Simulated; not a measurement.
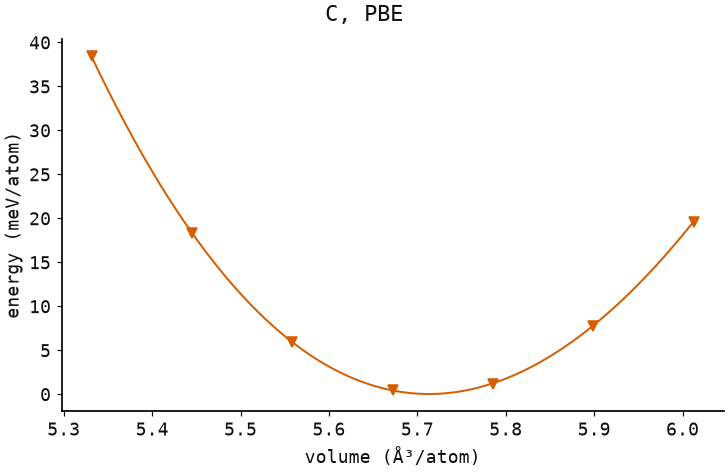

The figure shows the energy against volume for C, space group P6_3/mmc (No. 194).

Starting cell:
```
C
1.0
     2.52210    0.00000    0.00000
    -1.26105    2.18420    0.00000
     0.00000    0.00000    4.11860
C
4
Direct
  0.66667 0.33333 0.93750
  0.33333 0.66667 0.43750
  0.66667 0.33333 0.56250
  0.33333 0.66667 0.06250
```

Calculation: plane-wave DFT, no spin polarisation; energies at scaled volumes of the given cell, shape and fractions fixed, counted from the fit's minimum, third-order Birch-Murnaghan fit. Level: PBE.

k mesh 12×12×7; occupations Fermi–Dirac; smearing width 0.05 eV; potentials built-in PAW; wave cutoff 420 eV; density cutoff 1680 eV.

This calculation gives: equilibrium volume 5.71 Å³/atom and bulk modulus 434 GPa.

Now the level changes from PBE to r2SCAN. The second calculation uses wave cutoff 500.0 eV. How do these quantities change?

The equilibrium volume falls from 5.71 to 5.66 Å³/atom (−0.9 %) and the bulk modulus rises from 434 to 451 GPa (+3.9 %).

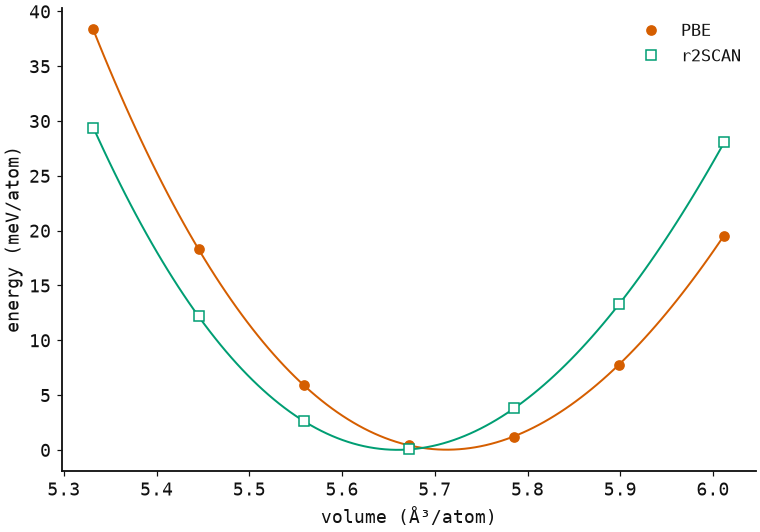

The two results together.

For both, limits of the calculation: the atomic fractions, and in a volume scan the shape, are frozen while scaling, which makes layered, chain and framework solids too stiff.

V0 and the bulk modulus come from third-order Birch–Murnaghan fits.

Wall time of the runs with 4 atoms in the input: PBE single point (7 runs), 0.59 to 0.76 s each; r2SCAN single point (7 runs), 1.2 to 1.5 s each; PBE equation of state, 4.6 s; r2SCAN equation of state, 9.1 s. They ran on 2 threads of AMD EPYC 7R43 (Zen 3). This isn't a like-for-like benchmark. The hosts were shared with other jobs. The program was a development build.
